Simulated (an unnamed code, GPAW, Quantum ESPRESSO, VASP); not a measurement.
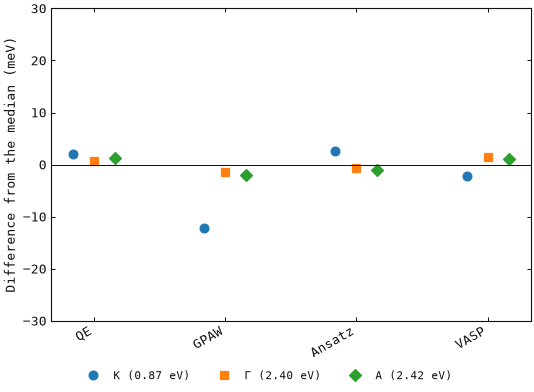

Lowest conduction level at each named k point, counted from the valence-band top at Γ, for MoSe$_{2}$, space group P6_3/mmc (No. 194), 6 atoms in the cell; a = 3.288 Å, c = 12.900 Å (hexagonal axes). Four programs ran PBEsol (no spin polarisation, no spin-orbit coupling) on the same cell and 9×9×2 k mesh. The plot shows each result less the median of the plane-wave runs, which the legend gives. The smallest gap over all k points computed is less than these values: 0.81 eV in Quantum ESPRESSO.

How well do the programs agree?

Answer. The plane-wave programs (Quantum ESPRESSO, the unnamed code, VASP and GPAW) agree within 15 meV at these points; their potentials differ as well, also in the shells treated as valence.

| program | kind | valence electrons | K (eV) | Γ (eV) | A (eV) |
| --- | --- | --- | --- | --- | --- |
| Quantum ESPRESSO | plane waves | 52 | 0.872 | 2.404 | 2.422 |
| GPAW | plane waves | 52 | 0.858 | 2.402 | 2.419 |
| unnamed code | plane waves | 92 | 0.873 | 2.403 | 2.420 |
| VASP | plane waves | 52 | 0.868 | 2.405 | 2.422 |

Settings. GBRV 1.5 PBEsol, 612 eV cutoff, Fermi-Dirac smearing of 0.05 eV (Quantum ESPRESSO 7.5). PAW data sets generated in the run's folder for this functional, 600 eV cutoff, Fermi-Dirac smearing of 0.05 eV (GPAW 26.7.0). PseudoDojo standard (PBEsol files), 1170 eV cutoff, Fermi-Dirac smearing of 0.05 eV (unnamed code). VASP PAW PBE potentials, release 64 (Mo_sv, Se), 520 eV cutoff, Fermi-Dirac smearing of 0.05 eV (VASP).

The cell's inner coordinates are idealised or old. Spin-orbit coupling is left out, which matters for Mo and Se. LDA, GGA and most meta-GGA functionals understate gaps. VASP: the PAW data sets were made with another functional.

Cost of the runs:

|  | Quantum ESPRESSO | unnamed code | VASP | GPAW |
| --- | --- | --- | --- | --- |
| wall time | – | 35 s | – | – |
| run on | – | 2 threads | – | – |
| processor | – | Intel Xeon Platinum 8581C (Emerald Rapids) | – | – |
| launch command | `OMP_NUM_THREADS=1 mpirun -n 2 pw.x -nk 2 -in pw.in > pw.out; OMP_NUM_THREADS=1 mpirun -n 2 pw.x -nk 2 -in bands.in > bands.out` | `dft run input.yaml --threads 2 --pin off --max-ram 5120MiB --backend cpu --events-out ev --progress --plain --runs-dir out` | `mpirun -np 1 vasp_std > vasp.out` | `gpaw-setup -f PBEsol Mo Se; OMP_NUM_THREADS=1 python run.py` |

Timed once on a host shared with other jobs, which can slow it. A time includes anything else that the run computed. The unnamed code was a development build.
